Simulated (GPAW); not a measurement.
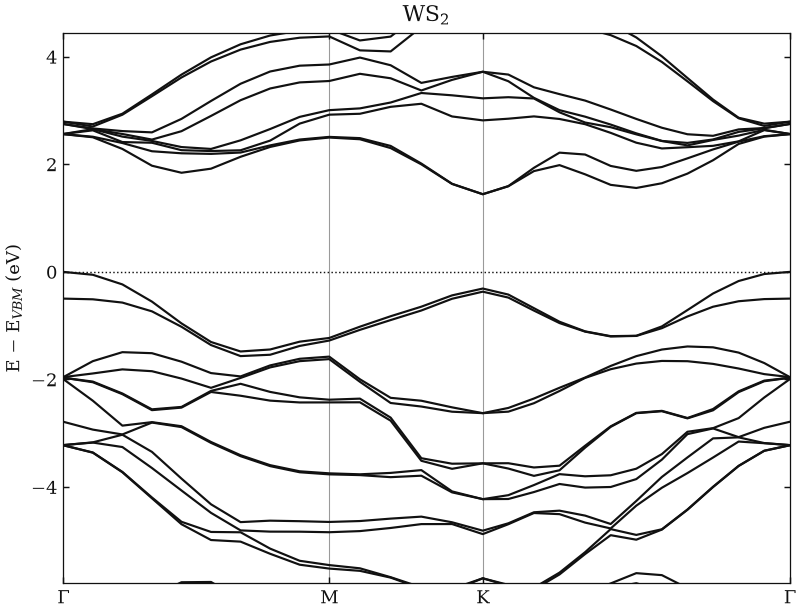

Band structure. Energies are counted from the top of the valence band.

System: a slab of WS₂, 6 atoms in the cell.

```cif
data_structure
_symmetry_space_group_name_H-M 'P 1'
_symmetry_Int_Tables_number 1
_cell_length_a 3.1832
_cell_length_b 3.1832
_cell_length_c 23.6688
_cell_angle_alpha 90.000
_cell_angle_beta 90.000
_cell_angle_gamma 120.000
_cell_volume 207.70
loop_
_atom_site_label
_atom_site_type_symbol
_atom_site_fract_x
_atom_site_fract_y
_atom_site_fract_z
_atom_site_occupancy
W1 W 0.66667 0.33333 0.36268 1
W2 W 0.33333 0.66667 0.63732 1
S1 S 0.66667 0.33333 0.70318 1
S2 S 0.33333 0.66667 0.42856 1
S3 S 0.66667 0.33333 0.57144 1
S4 S 0.33333 0.66667 0.29682 1
```

GPAW 26.7.0; PBEsol, PAW data sets generated in the run's folder for this functional, no spin polarisation, no spin-orbit coupling, 6×6×1 k mesh, 600 eV cutoff.

Q: Metal, semiconductor or insulator, and what is the gap?

A: A semiconductor. The gap along this path is 1.44 eV and indirect, from the valence-band top at Γ to the conduction-band bottom at K; the smallest direct gap is 1.75 eV, at K.

Q: What are the direct gaps at M, K and Γ?

A: The direct gaps are 3.73 eV at M, 1.75 eV at K and 2.56 eV at Γ.

Q: How many bands meet at the valence-band top?

A: The top valence level at Γ is a single band, not degenerate (spin aside).

Spin-orbit coupling is left out, which matters for W. The spacing between the layers, which shifts such gaps, was taken as given. LDA, GGA and most meta-GGA functionals understate gaps.

The PBEsol band structure behind this (6 atoms in its input) took 12 min on one thread of Intel Xeon at 2.5 GHz (Skylake/Cascade Lake). The host was shared with other jobs.
